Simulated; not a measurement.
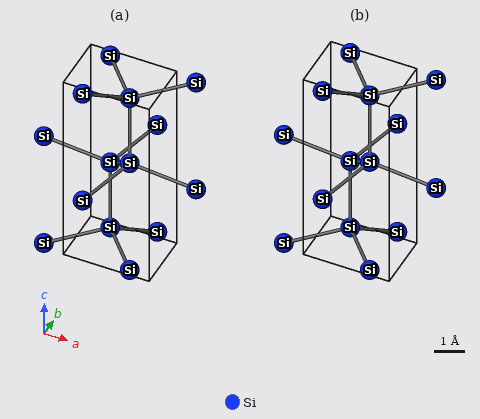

The structure of a crystal of Si (set up in P6_3/mmc) before (left) and after (right) a relaxation, at one scale.

The picture is a ball-and-stick view of the cell of the calculation, seen slightly off an axis.

Level of theory: DFT PBE, scalar-relativistic, plane waves, PAW; settings changed.

Input file:
```yaml
crystal:
  lattice:
    - [4.0245882543, 0.0, 0.0]
    - [-2.0122941272, 3.485395668, 0.0]
    - [0.0, 0.0, 6.1931671123]
  atoms:
    - { symbol: Si, position: [0.3333333333, 0.6666666667, 0.0606629648] }
    - { symbol: Si, position: [0.6666666667, 0.3333333333, 0.5606629648] }
    - { symbol: Si, position: [0.3333333333, 0.6666666667, 0.4393370352] }
    - { symbol: Si, position: [0.6666666667, 0.3333333333, 0.9393370352] }
basis:
  ecutwfc: 420
kpoints:
  mp_grid: { grid: [18, 18, 9] }
hamiltonian:
  xc: pbe
scf:
  occupations: { method: gaussian, width: 0.02 }
output:
  forces: true
  eigenvalues: true
  stress: true
relax:
  adjacent_minimum: "off"
  f_tol: 0.008
  max_steps: 40
  cell: { stress_tol: 0.015, fix: [a, b, gamma] }
```

Launched with:
```bash
dft run input.yaml --threads 1 --pin off --max-ram 2560MiB --backend cpu --events-out ev --progress --plain --runs-dir out
```

> Summarise the run.

The largest moves relative to the cell, 0.006 Å, are those of Si1, Si2, Si3 and Si4. Si1 goes along −c. The volume changes by +1.5 %, with a = b unchanged at 4.025 Å, c 6.193 → 6.289 Å (+1.5 %). Some distances before and after: Si1–Si3 2.345 → 2.393 Å. The space group stays P6_3/mmc (No. 194). The energy falls by 5.0 meV per atom in 3 accepted moves (4 points after the start). The largest force component goes from 0.32 to under 0.0001 eV/Å. Pressure: −4.29 GPa at the start and −5.54 GPa at the end. At 1 point the geometry stayed and the basis and grid were re-selected for the new cell (energy shift of 0.1 meV per atom at most each time). The run took 52 s on 1 thread of Intel(R) Xeon(R) Platinum 8259CL CPU @ 2.50GHz (Skylake/Cascade Lake), with other jobs on the host, peak memory 0.55 GiB.
